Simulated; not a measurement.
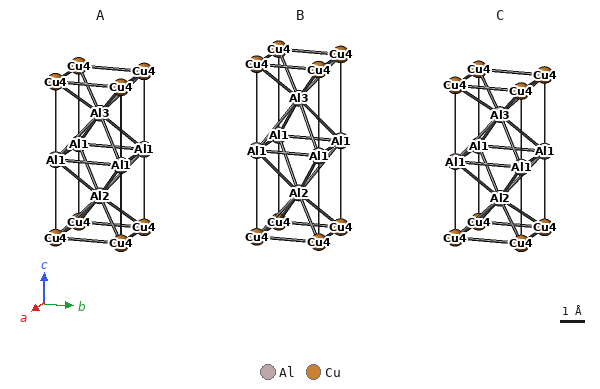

3 geometries from one relaxation of crystalline Al₃Cu (set up in P4/mmm), in shuffled order. A ball-and-stick model of the cell of the calculation, seen slightly off an axis.

Case: relaxed kmesh: [4, 4, 2] Gamma-centred.

The calculation used DFT r2SCAN, scalar-relativistic, plane waves, PAW. (plane-wave cutoff 500 eV; k-point mesh 4 × 4 × 2; occupations gaussian; smearing width 0.1 eV; no spin polarisation; cell and atoms relaxed; force threshold 0.01 eV/Å; at most 60 steps)

Put them in the order of the run, from the start to the converged end.

Answer. B, A, C. They are steps 0, 2, 10, at +0.215 eV per cell of the calculation, +51.3 meV per cell of the calculation relative to the last. The largest moves relative to the cell, 0.005 Å, are those of Al2 and Al3. Al3 goes along +c. Cu stays in place. Cell: a = b 2.778 → 2.953 Å (+6.3 %), c 7.513 → 6.633 Å (−11.7 %). Volume −0.3 %. Some distances before and after: Al2–Al3 3.398 → 2.989 Å, Al1–Al1 2.778 → 2.953 Å, Cu4–Cu4 2.778 → 2.953 Å, Al1–Al2 2.845 → 2.771 Å. The space group stays P4/mmm (No. 123). After 8 accepted moves (10 points after the start) the energy has fallen by 0.215 eV per cell of the calculation. Largest force component: 0.41 eV/Å at the start, 0.0055 eV/Å at the end. Pressure: 0.56 GPa at the start and 0.02 GPa at the end. The line search rejected the trial step at point 5 of the run, counted from 0. At 1 point the geometry stayed and the basis and grid were re-selected for the new cell (energy shift of 0.4 meV per cell of the calculation at most each time).

Limits of the set-up: the k-point mesh may be coarse for a cell with partly filled bands.

Run time: the r2SCAN cell relaxation behind this (4 atoms in its input) took 93 s of wall time on one thread of Intel Xeon at 2.5 GHz (Skylake/Cascade Lake), with a peak memory of 0.5 GiB. The command was `dft run input.yaml --threads 1 --pin off --max-ram 2560MiB --backend cpu --events-out ev --progress --plain --runs-dir out`. The host was shared, and the program was a development build.
